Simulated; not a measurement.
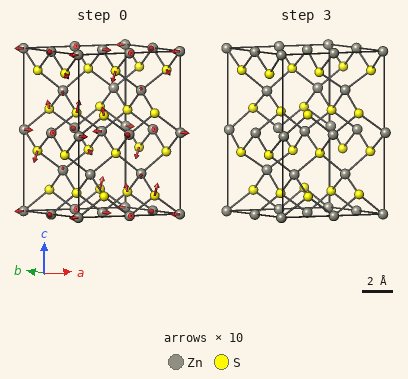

The structure of a defect cell of composition Zn₇S₈ (cell charge −1) before (left) and after (right) a relaxation, at one scale. The red arrows give the displacements, magnified 10 times.

The picture is a ball-and-stick view of the conventional cell (2 times the calculation's cell), seen from a free direction. Lengths and directions refer to the drawn axes.

Case: Zn vacancy (site a), charge -1, atoms relaxed at the host's cell.

Computed with DFT PBE, scalar-relativistic, plane waves, PAW. Settings: plane-wave cutoff 420 eV; k-point mesh 2 × 2 × 2; occupations gaussian; smearing width 0.01 eV; collinear spin; atoms relaxed in a fixed cell; force threshold 0.025 eV/Å; at most 45 steps.

Summarise the run.

The atom that moves furthest is an S atom (0.097 Å along [0 −1 2]). Largest moves by element: S 0.097 Å, Zn 0.067 Å. The cell stays as it was. Near-neighbour distances that change, for instance: S–Zn 2.360 → 2.323 Å, S–Zn 2.374 → 2.405 Å, S–Zn 2.305 → 2.323 Å, S–Zn 2.364 → 2.371 Å. Bond angles that change, for instance: S–Zn–S 109.2° → 115.0°, Zn–S–Zn 111.8° → 106.6°, S–Zn–S 110.0° → 115.2°. Over 3 geometry steps the energy falls by 99.9 meV per cell of the calculation. Largest force component: 0.5 eV/Å at the start, 0.017 eV/Å at the end.

Limits of the set-up: the k-point mesh may be coarse for a cell with partly filled bands; the periodic images lie only 7.7 Å apart, so the values are limited by the cell's size; the cell is charged, on a uniform background, and energies carry no finite-size correction.

Time and hardware: the PBE relaxation behind this (15 atoms in its input) took 2.5 min of wall time on 4 threads of AMD EPYC (Zen 3), with a peak memory of 1.2 GiB. Launch command: `dft run input.yaml --threads 4 --pin off --max-ram 8192MiB --backend cpu --events-out ev --progress --plain --runs-dir out`. The machine was shared with other jobs. The program was a development build.
